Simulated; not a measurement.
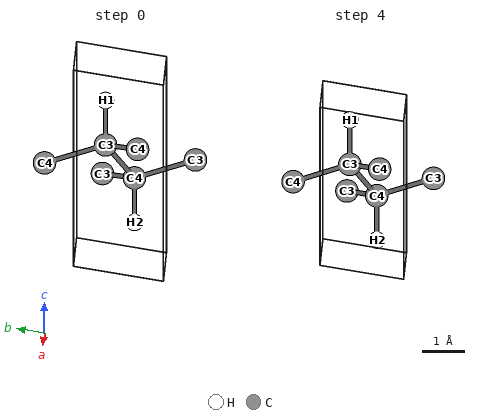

The structure of solid HC (set up in P-3m1) (coarse preliminary run) before (left) and after (right) a relaxation, at one scale.

A ball-and-stick model of the cell of the calculation, seen from a free direction.

Case: as before, with the keys of group typo set back to the reference's.

Computed with DFT PBE, scalar-relativistic, plane waves, PAW. Set-up: plane-wave cutoff 420 eV; k-point mesh 11 × 11 × 1; occupations methfessel paxton; smearing width 0.1361 eV; no spin polarisation; cell and atoms relaxed; force threshold 0.02 eV/Å; at most 5 steps.

**Describe what moved and what it gained.**

The relaxation stopped without meeting its thresholds, so the last structure isn't shown to be converged. It used up its limit of 5 steps. The largest moves relative to the cell, 0.25 Å, are those of H1 and H2. H2 goes along −c. By element the largest moves are H 0.25 Å, C 0.04 Å. The drawn cell changes as follows: a = b 2.528 → 2.351 Å (−7.0 %), c 4.873 → 3.927 Å (−19.4 %); the volume changes by −30.3 %. Near-neighbour distances that change, for instance: C3–C4 1.530 → 1.427 Å. The space group stays P-3m1 (No. 164). Over 4 geometry steps the energy rises by 158 meV per atom. With the target pressure of 60 GPa, the enthalpy E + pV changes by −609 meV per atom. Largest force component: 0.68 eV/Å at the start, 0.89 eV/Å at the end. Pressure: 0.30 GPa at the start and 56.00 GPa at the end.

Cost: the PBE cell relaxation behind this (4 atoms in its input) lasted 2.2 s of wall time on one thread (processor not recorded). The command was `dft run input.yaml --threads 1 --pin off --max-ram 1331MiB --backend cpu --events-out ev --progress --plain --runs-dir out`. The program was a development build.
